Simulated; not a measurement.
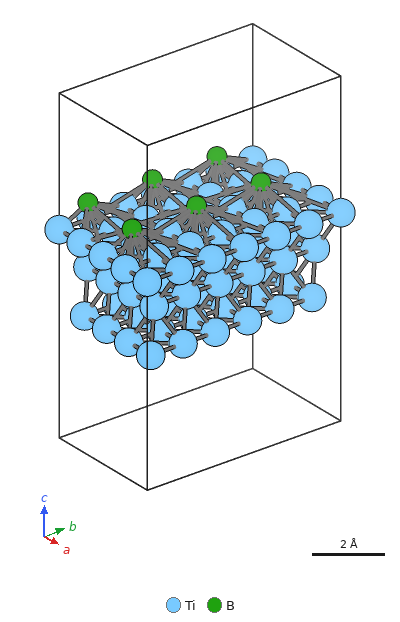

*The input geometry (ball-and-stick view of the 2 × 3 repeat of the cell, with the vacuum cut short, seen slightly off an axis). An atom can appear more than once, as a periodic image.*

**Run report: Ti12B, single-point calculation**

The run: single-point calculation of Ti12B (slab, 13 atoms in the cell). Method and program: DFT, PBE, plane waves, PAW, PAW set soft_1, no spin polarisation.

The structure derives from an entry of the Crystallography Open Database. Some settings of this run were made unusual or wrong on purpose.

**What the program printed**
```
Engine: dft, x86_64-unknown-linux-gnu
Pseudopotentials: kind: paw
Pseudopotential: Ti, paw, valence charge 12, recommended cutoff 420 eV (normal), [file]
Pseudopotential: B, paw, valence charge 3, recommended cutoff 420 eV (normal), [file]
Functional definition: PBE
  parameter kappa = 0.804
  parameter beta = 0.06672455060314922
  exchange = pbe_x(kappa = kappa, mu = beta*pi^2/3)
  correlation = pbe_c(beta = beta)
Crystal: 13 atoms, lattice volume = 86.763 Å³
Basis set: ecut = 420 eV, 1703 PW (Γ), exchange–correlation on 48×48×144 points (8 copies of the dense FFT grid, shifted against one another)
Bands: 89, of which v1, the nominal top of the filled ones, is band 74 counted from 1 (73 counted from 0)
Symmetry: 6 space group operations
Space group: P3m1 (ITA 156), of the structure as read, at distance tolerance 4.4e-5 Å
k-points: 7 of 36 (time reversal used)
Non-local potential: Ti, projectors of the file, l = 0: 3, l = 1: 2, l = 2: 3, l = 3: 1
Non-local potential: B, projectors of the file, l = 0: 2, l = 1: 2, l = 2: 1
PAW form: soft (Blöchl's): semilocal exchange-correlation on the pseudo side does not see the compensation charge
PAW one-centre angular grid: Ti, 590 points (default); XC on 64 Gauss nodes
PAW one-centre angular grid: B, 110 points (default); XC on 64 Gauss nodes
Initial density: superposition of atomic densities (neutral atoms: chi_scale 0, normalization atom)
Initial wavefunctions: pseudopotential atomic-orbital guess
Functional: x = pbe(κ = 0.804, μ = 0.2195149727645171), c = pbe(β = 0.06672455060314922)
SCF iter   1: F=—  HF=-29742.843717 eV  |F-HF|=—  |Δ(HF+E_count)|=         —  Δρ=9.01e-1  dr2=2.05e3  ethr=3.10e-3  p=-0.061 e·Å  D=-1.28e-1 V/Å  ΔV_dip=1.35 eV  dr2_dipole=3.12e-1  V_vac-E_F(+/−)=55.87/54.39 eV  ⟨swp⟩=59.4  Hψ=13801  notcnv=0  defer=13
efield: sawtooth ramp at fractional position 0.8249 (placed from the atoms, in the widest stretch of the axis that holds none; the zero of the levels goes with the place), width 0.0400; the density the first Hamiltonian is built on has a dipole p = -0.061 e·Å; the dipole correction subtracts the counter field D = -1.28e-1 V/Å, which shifts the + side's vacuum level by +1.35 eV against the − side's; the planar-averaged density in the ramp window peaks in size at 2.9e-2 e/Å³
preconditioner: auto → LDOS  [metal: Δε(μ)=0.064 eV  Ē_g=29.963 eV  σ=0.100 eV  W_gap=0.35  n_scr=52 (ndim 8)  ℏωp=43.1 eV  f_vac=0.381  D(μ)=2.29/eV (n_scr^D=6)  β→1.0]
SCF iter   2: F=—  HF=-31662.079535 eV  |F-HF|=—  |Δ(HF+E_count)|=    1.92e3  Δρ=2.02e0  dr2=4.74e4  ethr=3.10e-3  p=-0.292 e·Å  D=-6.10e-1 V/Å  ΔV_dip=6.45 eV  dr2_dipole=6.52e0  V_vac-E_F(+/−)=-33.23/-39.73 eV  ⟨swp⟩=24.9  Hψ=13182  notcnv=0  defer=65  recentre
SCF iter   3: F=—  HF=-29598.949556 eV  |F-HF|=—  |Δ(HF+E_count)|=    2.06e3  Δρ=5.16e-1  dr2=8.62e2  ethr=3.10e-3  p=-0.070 e·Å  D=-1.47e-1 V/Å  ΔV_dip=1.55 eV  dr2_dipole=5.03e-1  V_vac-E_F(+/−)=49.22/47.57 eV  ⟨swp⟩=42.7  Hψ=21279  notcnv=3  defer=100
SCF iter   4: F=—  HF=-29524.999942 eV  |F-HF|=—  |Δ(HF+E_count)|=    7.39e1  Δρ=2.61e-1  dr2=3.12e2  ethr=3.10e-3  p=-0.076 e·Å  D=-1.59e-1 V/Å  ΔV_dip=1.68 eV  dr2_dipole=7.46e-1  V_vac-E_F(+/−)=49.09/47.45 eV  ⟨swp⟩=25.3  Hψ=7252  notcnv=1  defer=94
SCF iter   5: F=—  HF=-29491.106704 eV  |F-HF|=—  |Δ(HF+E_count)|=    3.39e1  Δρ=8.10e-2  dr2=8.02e1  ethr=3.10e-3  p=-0.095 e·Å  D=-1.97e-1 V/Å  ΔV_dip=2.09 eV  dr2_dipole=3.18e-1  V_vac-E_F(+/−)=42.59/40.65 eV  ⟨swp⟩=17.9  Hψ=5491  notcnv=0  defer=93
SCF iter   6: F=—  HF=-29476.846752 eV  |F-HF|=—  |Δ(HF+E_count)|=    1.43e1  Δρ=6.80e-2  dr2=6.02e1  ethr=3.10e-3  p=-0.200 e·Å  D=-4.16e-1 V/Å  ΔV_dip=4.41 eV  dr2_dipole=1.29e-1  V_vac-E_F(+/−)=35.50/31.21 eV  ⟨swp⟩=7.9  Hψ=1648  notcnv=0  defer=88
SCF iter   7: F=—  HF=-29464.707728 eV  |F-HF|=—  |Δ(HF+E_count)|=    1.21e1  Δρ=5.10e-2  dr2=3.53e1  ethr=3.10e-3  p=-0.189 e·Å  D=-3.94e-1 V/Å  ΔV_dip=4.17 eV  dr2_dipole=6.66e-2  V_vac-E_F(+/−)=27.17/23.10 eV  ⟨swp⟩=8.6  Hψ=1770  notcnv=0  defer=87
SCF iter   8: F=—  HF=-29454.956353 eV  |F-HF|=—  |Δ(HF+E_count)|=    9.75e0  Δρ=2.93e-2  dr2=1.32e1  ethr=3.10e-3  p=-0.143 e·Å  D=-2.98e-1 V/Å  ΔV_dip=3.15 eV  dr2_dipole=6.80e-3  V_vac-E_F(+/−)=17.10/14.02 eV  ⟨swp⟩=10.9  Hψ=2093  notcnv=0  defer=81
SCF iter   9: F=—  HF=-29450.901178 eV  |F-HF|=—  |Δ(HF+E_count)|=    4.06e0  Δρ=2.87e-2  dr2=6.33e0  ethr=3.10e-3  p=-0.107 e·Å  D=-2.24e-1 V/Å  ΔV_dip=2.37 eV  dr2_dipole=5.80e-1  V_vac-E_F(+/−)=3.38/1.02 eV  ⟨swp⟩=11.6  Hψ=2482  notcnv=0  defer=89
SCF iter  10: F=—  HF=-29450.524233 eV  |F-HF|=—  |Δ(HF+E_count)|=   3.77e-1  Δρ=1.57e-2  dr2=1.12e0  ethr=3.10e-3  p=-0.085 e·Å  D=-1.77e-1 V/Å  ΔV_dip=1.87 eV  dr2_dipole=1.22e-1  V_vac-E_F(+/−)=3.90/2.08 eV  ⟨swp⟩=6.9  Hψ=1212  notcnv=0  defer=76
SCF iter  11: F=—  HF=-29450.664832 eV  |F-HF|=—  |Δ(HF+E_count)|=   1.41e-1  Δρ=1.20e-2  dr2=1.57e0  ethr=7.62e-4  p=-0.058 e·Å  D=-1.21e-1 V/Å  ΔV_dip=1.28 eV  dr2_dipole=7.79e-2  V_vac-E_F(+/−)=1.01/-0.24 eV  ⟨swp⟩=7.6  Hψ=1726  notcnv=0  defer=76
SCF iter  12: F=—  HF=-29450.430750 eV  |F-HF|=—  |Δ(HF+E_count)|=   2.34e-1  Δρ=3.64e-3  dr2=4.14e-2  ethr=7.62e-4  p=-0.043 e·Å  D=-9.06e-2 V/Å  ΔV_dip=0.96 eV  dr2_dipole=1.38e-3  V_vac-E_F(+/−)=3.12/2.20 eV  ⟨swp⟩=8.4  Hψ=1472  notcnv=0  defer=73
SCF iter  13: F=—  HF=-29450.446332 eV  |F-HF|=—  |Δ(HF+E_count)|=   1.56e-2  Δρ=1.14e-3  dr2=2.48e-3  ethr=2.82e-5  p=-0.030 e·Å  D=-6.24e-2 V/Å  ΔV_dip=0.66 eV  dr2_dipole=1.43e-3  V_vac-E_F(+/−)=3.42/2.74 eV  ⟨swp⟩=11.9  Hψ=3858  notcnv=0  defer=61
SCF iter  14: F=—  HF=-29450.450183 eV  |F-HF|=—  |Δ(HF+E_count)|=   3.85e-3  Δρ=1.42e-3  dr2=1.84e-2  ethr=1.69e-6  p=-0.029 e·Å  D=-5.95e-2 V/Å  ΔV_dip=0.63 eV  dr2_dipole=8.05e-4  V_vac-E_F(+/−)=3.61/2.95 eV  ⟨swp⟩=20.3  Hψ=5877  notcnv=0  defer=56
SCF iter  15: F=—  HF=-29450.448472 eV  |F-HF|=—  |Δ(HF+E_count)|=   1.71e-3  Δρ=7.37e-4  dr2=5.82e-3  ethr=1.69e-6  p=-0.029 e·Å  D=-5.99e-2 V/Å  ΔV_dip=0.63 eV  dr2_dipole=2.72e-4  V_vac-E_F(+/−)=3.53/2.87 eV  ⟨swp⟩=7.9  Hψ=1662  notcnv=0  defer=54
SCF iter  16: F=—  HF=-29450.447769 eV  |F-HF|=—  |Δ(HF+E_count)|=   7.03e-4  Δρ=2.94e-4  dr2=1.04e-3  ethr=1.69e-6  p=-0.030 e·Å  D=-6.17e-2 V/Å  ΔV_dip=0.65 eV  dr2_dipole=5.42e-5  V_vac-E_F(+/−)=3.48/2.80 eV  ⟨swp⟩=4.3  Hψ=1025  notcnv=0  defer=54
SCF iter  17: F=—  HF=-29450.447549 eV  |F-HF|=—  |Δ(HF+E_count)|=   2.20e-4  Δρ=7.94e-5  dr2=4.90e-5  ethr=7.05e-7  p=-0.031 e·Å  D=-6.41e-2 V/Å  ΔV_dip=0.68 eV  dr2_dipole=2.64e-6  V_vac-E_F(+/−)=3.42/2.71 eV  ⟨swp⟩=5.6  Hψ=1314  notcnv=0  defer=54
SCF iter  18: F=—  HF=-29450.447503 eV  |F-HF|=—  |Δ(HF+E_count)|=   4.57e-5  Δρ=2.61e-5  dr2=3.18e-6  ethr=3.33e-8  p=-0.031 e·Å  D=-6.47e-2 V/Å  ΔV_dip=0.69 eV  dr2_dipole=1.17e-6  V_vac-E_F(+/−)=3.40/2.68 eV  ⟨swp⟩=24.7  Hψ=4185  notcnv=7  defer=54
SCF iter  19: F=—  HF=-29450.447646 eV  |F-HF|=—  |Δ(HF+E_count)|=   1.43e-4  Δρ=1.03e-5  dr2=1.13e-7  ethr=2.16e-9  p=-0.031 e·Å  D=-6.46e-2 V/Å  ΔV_dip=0.68 eV  dr2_dipole=1.84e-8  V_vac-E_F(+/−)=3.40/2.68 eV  ⟨swp⟩=92.3  Hψ=6293  notcnv=5  defer=54
SCF iter  20: F=—  HF=-29450.447765 eV  |F-HF|=—  |Δ(HF+E_count)|=   1.19e-4  Δρ=6.61e-6  dr2=1.03e-7  ethr=1.00e-12  p=-0.031 e·Å  D=-6.46e-2 V/Å  ΔV_dip=0.68 eV  dr2_dipole=9.46e-9  V_vac-E_F(+/−)=3.40/2.69 eV  ⟨swp⟩=81.3  Hψ=46598  notcnv=6
SCF iter  21: F=—  HF=-29450.447984 eV  |F-HF|=—  |Δ(HF+E_count)|=   2.20e-4  Δρ=7.48e-6  dr2=5.48e-8  ethr=1.00e-12  p=-0.031 e·Å  D=-6.46e-2 V/Å  ΔV_dip=0.68 eV  dr2_dipole=3.26e-9  V_vac-E_F(+/−)=3.40/2.69 eV  ⟨swp⟩=21.4  Hψ=13364  notcnv=0
SCF iter  22: F=-29450.447984 eV  HF=-29450.447984 eV  |F-HF|=9.31e-8  |Δ(HF+E_count)|=   2.10e-9  Δρ=7.79e-6  dr2=8.09e-8  ethr=3.73e-11  p=-0.031 e·Å  D=-6.46e-2 V/Å  ΔV_dip=0.68 eV  dr2_dipole=3.57e-9  V_vac-E_F(+/−)=3.40/2.69 eV  ⟨swp⟩=43.4  Hψ=13024  notcnv=0
WARN: efield: at this solve's end the planar-averaged density reaches 7.21e-3 e/Å³ inside the ramp window [0.7303, 0.9594] (bound 1e-5 e/Å³); the window's nearer edge stands 2.55 Å from this solve's nearest atom along the axis. Its work functions, free energy, forces, stress, dipole, levels and responses can be off, and this figure does not tell by how much. The cell may have no vacuum along `efield.axis`. A short vacuum, a low `basis.ecutwfc` or `basis.ecutrho_ratio` and negative occupations (`scf.occupations.method`) can put density there. See the manual's quickstart, § The vacuum guard
SCF 1 converged in 22 iterations: F = -29450.447984 eV  dr2 = 8.09e-8
  greatest PAW one-centre occupation: 1.035 electrons in one spin orbital (limit 2), on the Ti atom at site 11 (counted from 0), in its partial waves of l = 1
```

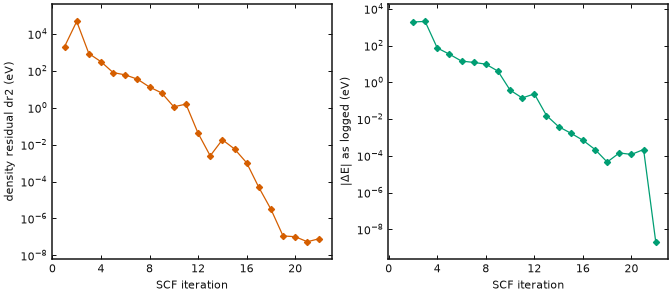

*Convergence of the self-consistent field: density residual dr2 and size of the energy change against the SCF iteration.*

The residual falls unevenly and jumps up by a factor of two or more 2 times on the way down.

```
SCF converged after 22 iterations
Free energy (F): -29450.447984 eV
Harris-Foulkes:  -29450.447984 eV  (|F-HF|=9.31e-8)
Internal energy: -29450.425309 eV  (E = F + TS)
E sigma→0 (E₀):  -29450.436647 eV
Entropy (-TS):   -0.022675 eV (-1.744 meV/atom)
Fermi energy:    29.513481 eV
Dipole field:    D = -0.064691 V/Å  (p = -0.031018 e·Å, saw-weighted, corrected)
Work function:   Φ+ = 3.3989 eV (in doubt: plateau slope 1.5e-1 eV/Å)   Φ− = 2.6842 eV (in doubt: plateau slope 5.0e-1 eV/Å)
Levels:          The Fermi level and band energies are counted from a zero that moves with the ramp; work functions are not
Vacuum region:   at the solve's end the planar-averaged density reaches 7.21e-3 e/Å³ inside the ramp window [0.7303, 0.9594] (bound 1e-5 e/Å³)
--- Per-component energies (eV) ---
  E_band       = -292.056666
  E_kinetic    = 4688.897628
  E_local      = -177580.631470  (includes V_loc(G=0)·N_el)
  E_nonlocal   = 1982.580491
  E_hartree    = 88029.932753
  E_xc         = -1527.730104
  E_vxc        = -1927.722803  (∫ρ·V_xc dr)
  E_paw        = -13490.384878  (= ΣΔE_a)
  E_vpaw       = -3512.040002  (= ΣTr[D̂ρ^β])
  E_aug_tail   = -0.001648  (compensation charges beyond the density's cutoff)
  E_efield     = 0.001003  (sawtooth field / dipole correction)
  E_vefield    = -2.895832  (∫n·V_field dr)
  E_ewald      = 68446.910914
  E_smearing   = -0.022675  (= −TS)
  E_closure    = 0.000000  (closes the sum)
  Σ components = -29450.447984   (vs F -29450.447984, Δ=0.00e0)
--- Forces (eV/Å), atoms counted from 1 ---
  atom   1  Ti     0.10158787    -0.05865178  -115.01672737
  atom   2  Ti    -0.00000000     0.11730357  -115.01672737
  atom   3  Ti    -0.10158787    -0.05865178  -115.01672737
  atom   4  Ti    -0.00000000     0.00000000  -113.93581630
  atom   5  Ti    -0.00000000    -0.00000000     1.23987143
  atom   6  Ti    -0.75024910    -0.43315652     0.92137946
  atom   7  Ti     0.00000000     0.86631304     0.92137946
  atom   8  Ti     0.75024910    -0.43315652     0.92137946
  atom   9  Ti     0.00000000   -45.36417503    76.85728819
  atom  10  Ti   -39.28652799    22.68208751    76.85728819
  atom  11  Ti     0.00000000    -0.00000000   110.02276799
  atom  12  Ti    39.28652799    22.68208751    76.85728819
  atom  13  B      0.00000000     0.00000000   114.38970567
  max |Σ_I F_I| component: 2.35e-3 eV/Å
--- Band table (eV; the first three rows and the last of 7) ---
  k-point 0: bands = ["-53.6155", "-47.4586", "-38.0086", "-37.1764", "-37.1764", "-37.1748", "-35.6750", "-35.6750", "-35.4816", "-29.8247", "-29.8247", "-29.5143", "-28.9170", "-28.5503", "-28.5503", "-23.4424", "-20.8004", "-20.8004", "-20.0524", "-19.5248", "-19.0257", "-19.0257", "-9.3188", "-8.4989", "-8.4989", "-7.9395", "-7.3344", "-7.3344", "-6.5725", "-6.0063", "-6.0063", "-5.9185", "-1.3472", "-1.3472", "-0.8201", "1.5295", "1.5295", "2.3186", "4.1158", "4.1158", "4.4944", "4.4944", "4.5272", "4.5599", "7.1219", "7.1219", "8.9667", "9.0025", "9.0025", "9.8145", "9.8145", "14.5396", "14.9391", "14.9391", "15.1940", "15.7612", "15.7612", "19.3233", "22.1962", "22.1962", "22.2199", "22.5155", "22.6477", "22.6477", "23.6569", "23.6569", "24.5372", "25.0807", "25.7569", "25.7569", "26.1897", "26.1897", "26.5319", "27.5400", "27.5400", "27.7108", "27.7108", "28.5304", "28.7799", "30.0099", "33.5840", "35.4081", "35.4081", "36.4654", "37.5116", "37.5682", "37.5682", "38.4438", "38.4438"]
  k-point 1: bands = ["-53.1603", "-46.9883", "-41.7353", "-38.9700", "-38.8127", "-37.1215", "-35.5920", "-34.0090", "-34.0039", "-30.5775", "-30.4447", "-29.0488", "-26.2874", "-26.0536", "-25.3103", "-23.1356", "-22.6116", "-22.2119", "-21.8311", "-16.9186", "-16.6804", "-14.2922", "-11.6303", "-10.6592", "-10.2143", "-8.9456", "-8.5074", "-8.3885", "-5.8138", "-5.7169", "-5.3423", "-3.9187", "-3.8597", "-3.7723", "-0.7777", "0.9481", "1.3344", "1.8031", "2.1198", "2.4098", "2.7203", "2.8457", "4.4081", "4.6466", "5.1127", "6.4737", "8.3308", "9.5527", "9.5644", "12.4337", "12.4802", "15.0218", "15.5754", "15.6342", "16.3592", "17.9206", "18.4843", "19.8918", "20.9931", "21.8798", "22.0936", "22.4584", "23.0069", "23.8588", "24.0635", "24.2251", "24.3109", "25.4111", "26.2553", "26.5818", "26.7798", "26.8706", "26.9845", "27.9117", "28.7373", "28.9955", "29.7504", "29.7638", "29.9790", "30.8423", "33.6514", "34.2305", "34.2679", "35.0598", "35.9774", "36.4231", "37.1057", "37.2479", "37.7400"]
  k-point 2: bands = ["-51.7808", "-46.1354", "-45.5043", "-40.3760", "-40.1880", "-39.6584", "-35.6485", "-34.1349", "-34.0799", "-29.7530", "-27.8236", "-27.5829", "-24.0653", "-23.9700", "-22.0270", "-21.6114", "-21.4891", "-21.2257", "-17.2931", "-15.6110", "-15.5150", "-14.7264", "-13.4794", "-13.3527", "-10.4917", "-10.3723", "-9.1008", "-8.4748", "-7.8091", "-7.3031", "-5.8125", "-4.5835", "-4.1466", "-3.9280", "-3.2644", "-1.7989", "-1.4895", "-0.9543", "-0.0467", "0.3949", "2.0076", "2.4366", "3.0915", "4.0700", "4.3913", "5.4444", "5.6017", "8.5417", "10.9698", "15.3900", "15.8318", "16.6075", "17.1034", "17.8617", "19.3647", "19.6610", "19.7194", "20.6407", "20.6686", "22.4629", "23.9418", "24.1058", "24.6852", "24.9896", "25.1258", "25.2550", "26.0459", "27.2727", "27.3023", "28.1269", "28.4136", "28.6955", "28.9556", "29.3711", "30.0125", "31.0991", "31.3712", "31.7463", "32.1115", "32.5037", "32.8263", "33.5621", "33.6108", "34.4814", "35.3216", "35.7376", "36.3401", "36.4160", "36.8994"]
  k-point 6: bands = ["-48.2244", "-47.9596", "-47.8266", "-42.2110", "-41.4707", "-41.3063", "-32.3490", "-31.5771", "-31.4450", "-31.3460", "-30.3034", "-30.1103", "-23.8139", "-22.0518", "-21.9714", "-18.5894", "-18.1866", "-18.1019", "-14.8840", "-14.6274", "-13.8043", "-13.6657", "-13.5180", "-13.1586", "-12.0392", "-11.6378", "-11.5442", "-7.1895", "-6.8753", "-6.3947", "-5.9793", "-5.8524", "-5.6798", "-5.3990", "-4.8382", "-4.6182", "-3.2852", "-2.5135", "-2.1566", "-0.2260", "0.0310", "0.4401", "0.7462", "0.7946", "0.9488", "5.7673", "5.7797", "5.8273", "16.1595", "17.6645", "19.4046", "19.5976", "20.0821", "20.5334", "20.7125", "20.8581", "21.7294", "21.9380", "22.2176", "22.8501", "23.9919", "24.1263", "24.1302", "24.8451", "27.2064", "27.2777", "27.9969", "28.0562", "28.1563", "29.4534", "29.4762", "29.8617", "30.2298", "30.3149", "30.9312", "31.0009", "31.7432", "31.9616", "32.5886", "32.8032", "33.5261", "33.6971", "33.7225", "33.7759", "34.2028", "34.5909", "35.2412", "35.7968", "35.8412"]
```

This output came from the following input.

**The input**
```yaml
crystal:
  lattice:
    - [3.07721156, 0.0, 0.0]
    - [-1.53860578, 2.66494338, 0.0]
    - [0.0, 0.0, 10.58011402]
  atoms:
    - { symbol: Ti, position: [0.3333333333, 0.1666666667, 0.2000647627] }
    - { symbol: Ti, position: [0.3333333333, 0.6666666667, 0.2000647627] }
    - { symbol: Ti, position: [0.8333333333, 0.1666666667, 0.2000647627] }
    - { symbol: Ti, position: [0.8333333333, 0.6666666667, 0.2000647627] }
    - { symbol: Ti, position: [0.1666666667, 0.3333333333, 0.3124429309] }
    - { symbol: Ti, position: [0.1666666667, 0.8333333333, 0.3124429309] }
    - { symbol: Ti, position: [0.6666666667, 0.3333333333, 0.3124429309] }
    - { symbol: Ti, position: [0.6666666667, 0.8333333333, 0.3124429309] }
    - { symbol: Ti, position: [0.0, 0.0, 0.4248138073] }
    - { symbol: Ti, position: [0.0, 0.5, 0.4248138073] }
    - { symbol: Ti, position: [0.5, 0.0, 0.4248138073] }
    - { symbol: Ti, position: [0.5, 0.5, 0.4248138073] }
    - { symbol: B, position: [0.1666666667, 0.3333333333, 0.4896537594] }
basis:
  ecutwfc: 420
kpoints:
  mp_grid: { grid: [6, 6, 1] }
hamiltonian:
  xc: pbe
  pseudopotentials: { kind: paw, paw: { folder: soft_1 } }
scf:
  occupations: { method: gaussian, width: 0.1 }
  max_iter: 100
output:
  forces: true
  eigenvalues: true
efield:
  axis: 3
  dipole_correction: true
  ramp_width: 0.04
```

Launched with:
```bash
dft run input.yaml --threads 2 --pin off --max-ram 6144MiB --backend cpu --events-out ev --progress --plain --runs-dir out
```

**Outcome**

```csv
quantity,value
outcome,converged
electrons treated,147
free energy,−29450.4480 eV
Fermi energy,29.513 eV
gap on the k-point mesh,none (metallic)
largest force (length of the vector),115.017 eV/Å
hardware,"2 threads of AMD EPYC (Zen 3), 32 GiB of memory available, shared host"
wall time,31 s (CPU time 59 s)
peak memory,0.43 GiB
```

**What went wrong**

This input holds a deliberate fault: a lattice far too small (`crystal.lattice`). The atoms are squeezed together and the pressure is enormous. The run converged all the same; its numbers are those of the faulty input and shouldn't be used. Notes on the run: the density in the vacuum is higher than it should be, so vacuum levels may be off.
